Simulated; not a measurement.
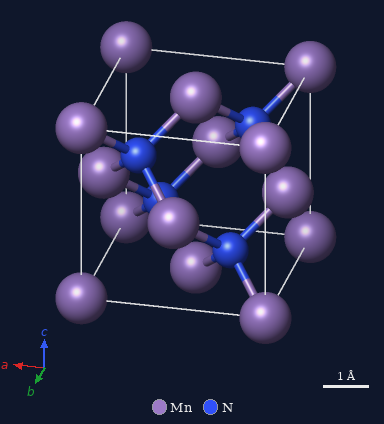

This ball-and-stick model is shown from a general direction. The wireframe shows the conventional unit cell.

Lattice parameters: a = 4.23 Å, b = 4.23 Å, c = 4.23 Å, α = 90.00°, β = 90.00°, γ = 90.00°.

A stick is drawn for Mn–N up to 2.31 Å (cut-off distances).

> Determine the stoichiometry.

MnN. The cell holds 4 Mn, 4 N, counting shared atoms by their share.

> Name the structure type.

Zinc blende (sphalerite type).

> What lies around N?

Four Mn in a tetrahedral arrangement at about 1.8 Å.

Starting structure: a structure listed in the Materials Project. Earlier steps of the study may have refined or changed the cell and positions. A calculation with the program used it as input.

Timing: the PBE single point behind this (2 atoms in its input) took 7.1 s of wall time on one thread (processor not recorded). The program was a development build.
